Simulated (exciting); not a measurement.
## A series of single points on Hf

System: Hf (Fm-3m, 1 atom in the cell).
Method: Kohn-Sham DFT of a periodic cell, PBEsol, all-electron LAPW+lo, shipped species files, no spin polarisation (exciting sodium).

The 7 runs differ only in the geometry, by an even scaling of the cell at fixed fractional positions. The structure derives from an entry of the Crystallography Open Database.

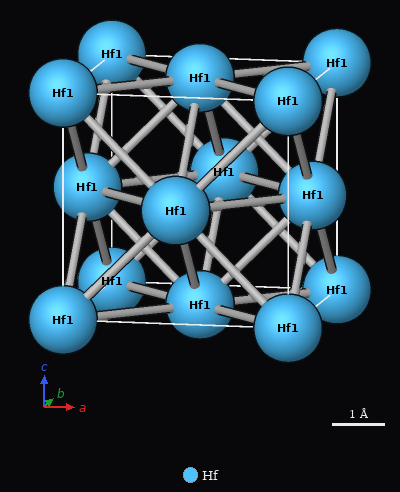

Figure 1. The structure of run 4 (ball-and-stick view of the cell 4 times as large as that of the calculation, set on its symmetry axes, seen slightly off an axis; atoms are numbered from 1 in the order of the input). An atom can appear more than once, as a periodic image.

## Input of run 4
```
<input>
  <title>Hf</title>
  <structure speciespath="./" tshift="false">
    <crystal scale="1">
      <basevect>0.000000000000 4.195191996669 4.195191996669</basevect>
      <basevect>4.195191996669 0.000000000000 4.195191996669</basevect>
      <basevect>4.195191996669 4.195191996669 0.000000000000</basevect>
    </crystal>
    <species speciesfile="Hf.xml" rmt="2.3">
      <atom coord="0.000000000000 0.000000000000 0.000000000000"/>
    </species>
  </structure>
  <groundstate do="fromscratch" ngridk="10 10 10" rgkmax="9" gmaxvr="14" lmaxapw="10" lmaxmat="10" lmaxvr="8" xctype="GGA_PBE_SOL" stype="Fermi Dirac" swidth="0.00183747" nempty="12" ValenceRelativity="iora*" epsengy="1e-05" epspot="1e-05" maxscl="60" tforce="true" outputlevel="normal"/>
  <properties>
    <chargedensityplot>
      <plot3d>
        <box grid="16 16 16">
          <origin coord="0 0 0"/>
          <point coord="1 0 0"/>
          <point coord="0 1 0"/>
          <point coord="0 0 1"/>
        </box>
      </plot3d>
    </chargedensityplot>
    <elfplot>
      <plot3d>
        <box grid="16 16 16">
          <origin coord="0 0 0"/>
          <point coord="1 0 0"/>
          <point coord="0 1 0"/>
          <point coord="0 0 1"/>
        </box>
      </plot3d>
    </elfplot>
    <exccplot>
      <plot3d>
        <box grid="16 16 16">
          <origin coord="0 0 0"/>
          <point coord="1 0 0"/>
          <point coord="0 1 0"/>
          <point coord="0 0 1"/>
        </box>
      </plot3d>
    </exccplot>
  </properties>
</input>
```

Command:
```bash
OMP_NUM_THREADS=1 exciting_smp
```

Run 3 has the same physical settings and fractional positions; its lattice vectors (Å) are:
```
   0.000000    2.205100    2.205100
   2.205100    0.000000    2.205100
   2.205100    2.205100    0.000000
```

## Results, with one run withheld

| run | volume per atom (Å³) | free energy per atom, from the lowest run given (meV) |
| --- | --- | --- |
| 1 | 20.569 | 13.27 |
| 2 | 21.007 | 2.12 |
| 3 | 21.444 | ? |
| 4 | 21.882 | 0.00 |
| 5 | 22.320 | 7.30 |
| 6 | 22.757 | 20.49 |
| 7 | 23.195 | 37.62 |

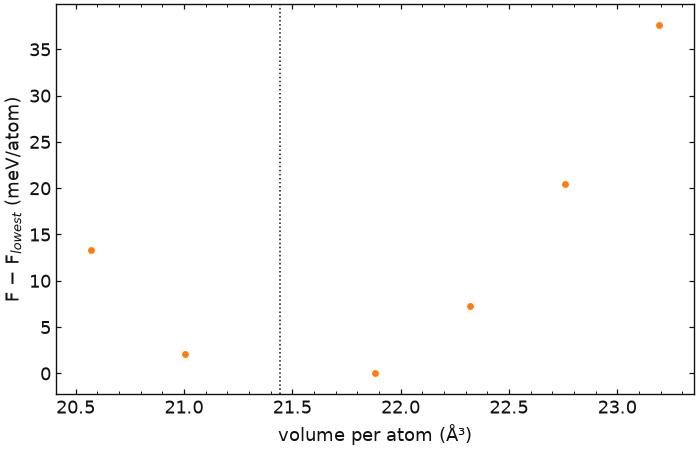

Figure 2. Free energy per atom of the runs given; the dotted line marks run 3.

What should run 3 give?

A cubic polynomial in V^(−2/3) (the Birch–Murnaghan form), fitted to the 6 runs given, misses them by at most 0.25 meV per atom. With x = V^(−2/3) − 0.12767 Å⁻², it reads F = 0.35611 − 3192 x + 9.9929e+05 x² − 2.3399e+05 x³ (meV per atom). At run 3 it gives −2.11 meV per atom, and the run itself gives −2.23. The fit has its minimum at 21.516 Å³ per atom, where V d²F/dV² gives 110 GPa: the bulk modulus at this level, since symmetry fixes the shape and the positions.

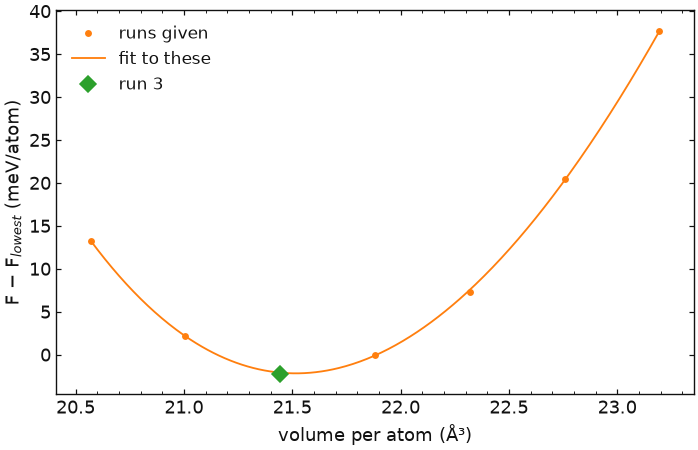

Figure 3. The fit and the withheld run.

## Some lines of the output (run 3)
```
[...]
 DOS at Fermi energy (states/Ha/cell)       :        32.60281652
 Absolute change in total energy   (target) :  0.178578E-02  ( 0.100000E-04)
 Total energy                               :    -15093.28194168
 Fermi energy                               :         0.40455050
 DOS at Fermi energy (states/Ha/cell)       :        32.60293239
 Absolute change in total energy   (target) :  0.145034E-04  ( 0.100000E-04)
 Total energy                               :    -15093.28194778
 DOS at Fermi energy (states/Ha/cell)       :        32.60291935
 Absolute change in total energy   (target) :  0.610149E-05  ( 0.100000E-04)
 Total energy                               :    -15093.28194982
 DOS at Fermi energy (states/Ha/cell)       :        32.60291942
 Absolute change in total energy   (target) :  0.203699E-05  ( 0.100000E-04)
 Total energy                               :    -15093.28194828
 DOS at Fermi energy (states/Ha/cell)       :        32.60291992
```

Notes: Spin–orbit coupling is left out, which matters for Hf.

Wall times: PBEsol equation of state (6 runs), 23 to 25 s each; PBEsol single point, 42 s. They ran on one thread of Arm Neoverse V2. The times give a sense of scale, and aren't a controlled comparison. The hosts were shared with other jobs, which can slow a run.
